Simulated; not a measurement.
**Geometry relaxation of Th₂RhSi₃ (part 2 of 2)**

The same run, continued: Th₂RhSi₃ (Imm2, 6 atoms in the cell); DFT PBE, scalar-relativistic, plane waves, PAW, no spin polarisation; cutoff 420 eV, 6×6×6 k-mesh, Gaussian smearing of 0.05 eV. The structure derives from a Materials Project entry. It belongs to a series of runs on one base structure; here: volume 21.254 Å³/atom.

Geometry of the input (Å; fractional positions):
```
-2.0799  2.1417  7.1570
2.0799  -2.1417  7.1570
2.0799  2.1417  -7.1570
Rh 0.1642  0.6642  0.5000
Si 0.5857  0.5857  -0.0000
Si 0.3294  0.8294  0.5000
Si 0.4174  0.4174  0.0000
Th 0.7522  0.2522  0.5000
Th 0.0011  0.0011  0.0000
```

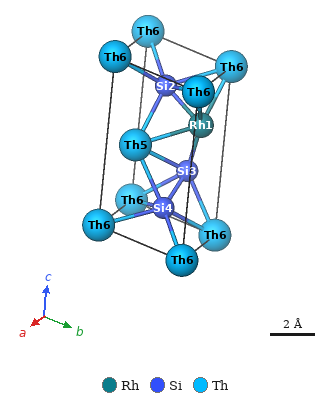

The geometry at step 2 of the log (ball-and-stick view of the reduced cell, seen slightly off an axis; atoms are numbered from 1 in the order of the input).

The program's output, continued
```
SCF iter   1: F=—  HF=-34783.135359 eV  |F-HF|=—  |Δ(HF+E_count)|=         —  Δρ=4.76e-4  dr2=9.81e-4  ethr=1.68e-6  ⟨swp⟩=2.0  Hψ=8577  notcnv=0
preconditioner: auto → Kerker (q_TF=auto, 2.357 Å⁻¹)  [metal: Δε(μ)=0.049 eV  Ē_g=9.032 eV  σ=0.050 eV  W_gap=0.48  n_scr=32 (ndim 8)  ℏωp=21.1 eV  f_vac=0.000  D(μ)=2.24/eV (n_scr^D=12)]
SCF iter   2: F=—  HF=-34783.135253 eV  |F-HF|=—  |Δ(HF+E_count)|=   1.07e-4  Δρ=2.62e-4  dr2=3.45e-4  ethr=1.68e-6  ⟨swp⟩=1.0  Hψ=1518  notcnv=0
SCF iter   3: F=—  HF=-34783.135199 eV  |F-HF|=—  |Δ(HF+E_count)|=   5.36e-5  Δρ=6.49e-5  dr2=8.50e-6  ethr=6.51e-7  ⟨swp⟩=2.0  Hψ=1984  notcnv=0
SCF iter   4: F=—  HF=-34783.135207 eV  |F-HF|=—  |Δ(HF+E_count)|=   7.86e-6  Δρ=2.53e-5  dr2=1.19e-6  ethr=1.60e-8  ⟨swp⟩=2.0  Hψ=2088  notcnv=0
SCF iter   5: F=—  HF=-34783.135207 eV  |F-HF|=—  |Δ(HF+E_count)|=   1.20e-7  Δρ=1.14e-5  dr2=2.03e-7  ethr=2.25e-9  ⟨swp⟩=2.0  Hψ=1991  notcnv=0
SCF iter   6: F=-34783.135207 eV  HF=-34783.135207 eV  |F-HF|=1.75e-8  |Δ(HF+E_count)|=   1.80e-8  Δρ=5.05e-6  dr2=2.83e-8  ethr=3.73e-10  ⟨swp⟩=7.4  Hψ=6510  notcnv=0
SCF 4 converged in 6 iterations: F = -34783.135207 eV  dr2 = 2.83e-8
relax step   4: F+E_penalty+E_count = -34783.13520707 eV  Δ(F+E_penalty+E_count) = -2.637e-4 eV  max|allowed force component| = 1.504e-2 eV/Å  Δτ_max = 0.0072 Å  P = -3.712 GPa  Ω = 127.522 Å³  fix = [volume]  reactions: volume -3.712 GPa  (6 SCF iters, dr2 threshold 1.98e-7 eV, accepted)
Initial wavefunctions: pseudopotential atomic-orbital guess (no wavefunctions were taken with the density)
iter 1 solved again at ethr=2.39e-6 eV; its pass at ethr=3.10e-3 eV (dr2=1.27e-3 eV) is discarded
SCF iter   1: F=—  HF=-34783.135213 eV  |F-HF|=—  |Δ(HF+E_count)|=         —  Δρ=2.50e-5  dr2=4.93e-8  ethr=2.39e-6  ⟨swp⟩=3.1  Hψ=10622  notcnv=0
eigensolver tolerance schedule: the retry pair's looser diagonalisation over-reported the residual by 25727.74 of it (diagonalisation noise at an unbounded share of the residual, at the tolerance the schedule requests for it); recorded, not acted on — ethr = c·dr2/N_el stays at c = 1.0e-1
preconditioner: auto → Kerker (q_TF=auto, 2.357 Å⁻¹)  [metal: Δε(μ)=0.048 eV  Ē_g=9.031 eV  σ=0.050 eV  W_gap=0.47  n_scr=32 (ndim 8)  ℏωp=21.1 eV  f_vac=0.000  D(μ)=2.19/eV (n_scr^D=12)]
SCF iter   2: F=—  HF=-34783.135220 eV  |F-HF|=—  |Δ(HF+E_count)|=   6.70e-6  Δρ=1.26e-5  dr2=1.15e-8  ethr=9.30e-11  ⟨swp⟩=3.3  Hψ=3866  notcnv=0
iter 3 did not close the SCF: its close was put off for the readings that it lacked (scf_convergence_deferred on its scf_iter line)
SCF iter   3: F=-34783.135221 eV  HF=-34783.135221 eV  |F-HF|=1.02e-8  |Δ(HF+E_count)|=   7.49e-7  Δρ=1.54e-6  dr2=5.20e-10  ethr=2.17e-11  ⟨swp⟩=2.1  Hψ=2181  notcnv=0
iter 4 did not close the SCF: its close was put off for the readings that it lacked (scf_convergence_deferred on its scf_iter line)
SCF iter   4: F=-34783.135221 eV  HF=-34783.135221 eV  |F-HF|=1.02e-10  |Δ(HF+E_count)|=   1.02e-8  Δρ=3.16e-7  dr2=1.32e-10  ethr=1.00e-12  ⟨swp⟩=2.3  Hψ=2331  notcnv=0
iter 5 did not close the SCF: its close was put off for the readings that it lacked (scf_convergence_deferred on its scf_iter line)
SCF iter   5: F=-34783.135221 eV  HF=-34783.135221 eV  |F-HF|=2.18e-11  |Δ(HF+E_count)|=  1.31e-10  Δρ=7.82e-8  dr2=1.06e-11  ethr=1.00e-12  ⟨swp⟩=1.0  Hψ=1518  notcnv=0
SCF iter   6: F=-34783.135221 eV  HF=-34783.135221 eV  |F-HF|=7.28e-12  |Δ(HF+E_count)|=  2.18e-11  Δρ=1.90e-8  dr2=7.35e-13  ethr=1.00e-12  ⟨swp⟩=3.5  Hψ=4044  notcnv=0
SCF 5 converged in 6 iterations: F = -34783.135221 eV  dr2 = 7.35e-13
relax step   5: F+E_penalty+E_count = -34783.13522073 eV  Δ(F+E_penalty+E_count) = -1.366e-5 eV  max|allowed force component| = 1.505e-2 eV/Å  Δτ_max = 0.0000 Å  P = -3.712 GPa  Ω = 127.522 Å³  fix = [volume]  reactions: volume -3.712 GPa  stress off target by 4.59e-2 GPa on what of the cell is left free  SCF on the basis re-selected at this cell (its energy is not comparable with the rows above)  (6 SCF iters)
basis re-selected at this cell: Δ(F+E_penalty+E_count) = -1.366e-5 eV, ΔP = -0.000 GPa vs the last step (what re-selecting the basis moved, of the pressure what is left beyond the Pulay correction that the steps carried, after the strain that the cell walked since its last selection, with what the two solves' SCF thresholds leave and, on support functions, any second-order correction that the steps lacked; it is no measure of the basis error at this ecutwfc). This SCF's stress stands 4.59e-2 GPa from its target on what of the cell is left free (relax.cell.stress_tol is 4.00e-1 GPa) and its largest allowed force component is 1.51e-2 eV/Å (relax.f_tol is 4.00e-2 eV/Å): within both
SCF converged after 6 iterations
Free energy (F): -34783.135221 eV
Harris-Foulkes:  -34783.135221 eV  (|F-HF|=7.28e-12)
Internal energy: -34783.132482 eV  (E = F + TS)
E sigma→0 (E₀):  -34783.133852 eV
Entropy (-TS):   -0.002738 eV (-0.456 meV/atom)
Fermi energy:    13.571767 eV
--- Per-component energies (eV) ---
  E_band       = -184.353119
  E_kinetic    = 1146.282081
  E_local      = -3731.836729  (includes V_loc(G=0)·N_el)
  E_nonlocal   = 746.559898
  E_hartree    = 1401.299056
  E_xc         = -1167.084076
  E_vxc        = -776.460053  (∫ρ·V_xc dr)
  E_paw        = -29222.020938  (= ΣΔE_a)
  E_vpaw       = -371.497338  (= ΣTr[D̂ρ^β])
  E_aug_tail   = 0.000903  (compensation charges beyond the density's cutoff)
  E_ewald      = -3956.332678
  E_smearing   = -0.002738  (= −TS)
  E_closure    = -0.000000  (closes the sum)
  Σ components = -34783.135221   (vs F -34783.135221, Δ=0.00e0)
--- Forces (eV/Å), atoms counted from 1 ---
  atom   1  Rh     0.00000000     0.00000000    -0.00659003
  atom   2  Si     0.00000000     0.00000000    -0.00069209
  atom   3  Si     0.00000000     0.00000000    -0.01505483
  atom   4  Si     0.00000000     0.00000000     0.00910403
  atom   5  Th     0.00000000     0.00000000     0.00359421
  atom   6  Th     0.00000000     0.00000000     0.00963842
  max |Σ_I F_I| component: 2.89e-7 eV/Å
--- Stress (GPa, compression-positive) ---
       -3.757844       0.000000       0.000000
        0.000000      -3.708525       0.000000
        0.000000       0.000000      -3.669484
  P = ⅓ Tr σ = -3.7120 GPa (-37.120 kbar)
--- Band table (eV; the first three rows and the last of 46) ---
  k-point 0: bands = ["-64.6020", "-32.6276", "-32.5530", "-32.4005", "-25.9176", "-25.8926", "-4.2466", "-3.7870", "-3.7550", "-3.7163", "-3.6601", "-3.6260", "2.8646", "5.5669", "7.1536", "9.6163", "10.0252", "10.3196", "10.4945", "11.0183", "11.0844", "11.2837", "11.6787", "12.5882", "12.8996", "13.0762", "13.1433", "14.3289", "14.6466", "14.9548", "14.9581", "15.2184", "15.4714"]
  k-point 1: bands = ["-64.6019", "-32.6273", "-32.5535", "-32.4012", "-25.9106", "-25.8893", "-4.1742", "-3.8897", "-3.8497", "-3.8220", "-3.7734", "-3.6189", "3.4031", "5.6612", "7.3955", "9.1190", "9.6687", "9.8581", "10.3632", "10.7742", "11.1311", "11.4465", "11.7908", "12.4655", "13.0013", "13.3849", "13.5242", "14.0729", "14.2470", "14.7795", "15.1123", "15.3832", "15.5897"]
  k-point 2: bands = ["-64.6019", "-32.6269", "-32.5545", "-32.4023", "-25.8969", "-25.8834", "-4.0881", "-4.0405", "-4.0113", "-3.9722", "-3.8836", "-3.6604", "4.1861", "5.4593", "6.9447", "9.3086", "9.5580", "9.9805", "10.1710", "10.9392", "11.1480", "11.5180", "11.6267", "11.9932", "12.2451", "12.9562", "14.0991", "14.5287", "14.7048", "15.2477", "15.3531", "15.5302", "15.6751"]
  k-point 45: bands = ["-64.6020", "-32.6276", "-32.5530", "-32.4005", "-25.9094", "-25.9009", "-4.0243", "-3.8847", "-3.8307", "-3.7398", "-3.7099", "-3.6357", "3.2363", "4.7415", "7.9766", "9.7655", "9.9509", "10.1099", "10.2096", "11.0875", "11.2318", "11.2866", "11.3380", "12.0236", "13.0184", "13.1765", "13.4771", "14.5979", "14.6563", "14.6869", "15.1922", "15.4816", "15.5686"]
--- Relaxed structure (4 steps of the walk, 3 accepted, 1 SCFs on fresh bases) ---
  F+E_penalty+E_count = -34783.13522073 eV   max|allowed force component| = 1.505e-2 eV/Å   (the final SCF, on the basis selected at the relaxed cell)
  cell:  # Å, volume = 127.5219 Å³
    - [-2.073124362416359, 2.1399864351690763, 7.1860194001451045]
    - [2.073124362416359, -2.1399864351690763, 7.1860194001451045]
    - [2.073124362416359, 2.1399864351690763, -7.1860194001451045]
  atoms:
    - { symbol: Rh, position: [0.16484247978661762, 0.6648424797866176, 0.5] }
    - { symbol: Si, position: [0.5849034013438346, 0.5849034013438346, 0.0] }
    - { symbol: Si, position: [0.330466517637623, 0.8304665176376229, 0.5] }
    - { symbol: Si, position: [0.41748216879467953, 0.41748216879467953, 0.0] }
    - { symbol: Th, position: [0.7522501941538867, 0.2522501941538867, 0.5] }
    - { symbol: Th, position: [5.4248283358334084e-5, 5.4248283358334084e-5, 0.0] }
```

Trajectory as extended XYZ (Å, eV, eV/Å), 5 frames, from step=1 to step=5
```
6
Lattice="-2.0799 2.1417 7.1570 2.0799 -2.1417 7.1570 2.0799 2.1417 -7.1570" Properties=species:S:1:pos:R:3:forces:R:3 step=1 energy=-34783.13097 pressure_GPa=-3.50
Rh    2.0799    0.0000    2.3498    0.0000   0.0000   0.0010
Si    0.0000    0.0000    8.3835    0.0000   0.0000  -0.1092
Si    2.0799    0.0000    4.7156    0.0000   0.0000   0.1727
Si    0.0000    0.0000    5.9743    0.0000   0.0000  -0.0123
Th    0.0000    2.1417    3.6102    0.0000   0.0000   0.0618
Th    0.0000    0.0000    0.0160    0.0000   0.0000  -0.1140
6
Lattice="-2.0690 2.1425 7.1920 2.0690 -2.1425 7.1920 2.0690 2.1425 -7.1920" Properties=species:S:1:pos:R:3:forces:R:3 step=2 energy=-34783.13028 pressure_GPa=-3.76 accepted=F
Rh    2.0690    0.0000    2.3673    0.0000   0.0000  -0.0191
Si    0.0000    0.0000    8.4185    0.0000   0.0000  -0.0089
Si    2.0690    0.0000    4.7452    0.0000   0.0000   0.0033
Si    0.0000    0.0000    6.0098    0.0000   0.0000   0.0035
Th    0.0000    2.1425    3.6550    0.0000   0.0000  -0.1809
Th    0.0000    0.0000   -0.0238    0.0000   0.0000   0.2021
6
Lattice="-2.0733 2.1396 7.1869 2.0733 -2.1396 7.1869 2.0733 2.1396 -7.1869" Properties=species:S:1:pos:R:3:forces:R:3 step=3 energy=-34783.13494 pressure_GPa=-3.68
Rh    2.0733    0.0000    2.3661    0.0000   0.0000  -0.0023
Si    0.0000    0.0000    8.4106    0.0000   0.0000  -0.0261
Si    2.0733    0.0000    4.7428    0.0000   0.0000   0.0562
Si    0.0000    0.0000    6.0021    0.0000   0.0000  -0.0055
Th    0.0000    2.1396    3.6321    0.0000   0.0000  -0.0269
Th    0.0000    0.0000    0.0004    0.0000   0.0000   0.0047
6
Lattice="-2.0731 2.1400 7.1860 2.0731 -2.1400 7.1860 2.0731 2.1400 -7.1860" Properties=species:S:1:pos:R:3:forces:R:3 step=4 energy=-34783.13521 pressure_GPa=-3.71
Rh    2.0731    0.0000    2.3691    0.0000   0.0000  -0.0067
Si    0.0000    0.0000    8.4063    0.0000   0.0000  -0.0007
Si    2.0731    0.0000    4.7495    0.0000   0.0000  -0.0151
Si    0.0000    0.0000    6.0001    0.0000   0.0000   0.0091
Th    0.0000    2.1400    3.6254    0.0000   0.0000   0.0036
Th    0.0000    0.0000    0.0008    0.0000   0.0000   0.0096
6
Lattice="-2.0731 2.1400 7.1860 2.0731 -2.1400 7.1860 2.0731 2.1400 -7.1860" Properties=species:S:1:pos:R:3:forces:R:3 step=5 energy=-34783.13522 pressure_GPa=-3.71
Rh    2.0731    0.0000    2.3691    0.0000   0.0000  -0.0066
Si    0.0000    0.0000    8.4063    0.0000   0.0000  -0.0007
Si    2.0731    0.0000    4.7495    0.0000   0.0000  -0.0151
Si    0.0000    0.0000    6.0001    0.0000   0.0000   0.0091
Th    0.0000    2.1400    3.6254    0.0000   0.0000   0.0036
Th    0.0000    0.0000    0.0008    0.0000   0.0000   0.0096
```

Results in brief

```tsv
quantity	value
outcome	converged
space group (tolerance 0.01 Å)	Imm2 (44)
electrons treated	53
free energy	−34783.1352 eV
Fermi energy	13.572 eV
gap on the k-point mesh	none (metallic)
pressure	−3.71 GPa
final volume	127.52 Å³
largest force (length of the vector) at the end	0.015 eV/Å
final cell	a = 7.779 Å, b = 7.779 Å, c = 7.779 Å, α = 149.09°, β = 148.07°, γ = 45.04°
hardware	8 threads of Arm Neoverse V1, 24 GiB of memory available, shared host
wall time	16 s (CPU time 2.1 min)
peak memory	0.65 GiB
```

Spin–orbit coupling is left out, which matters for Th.
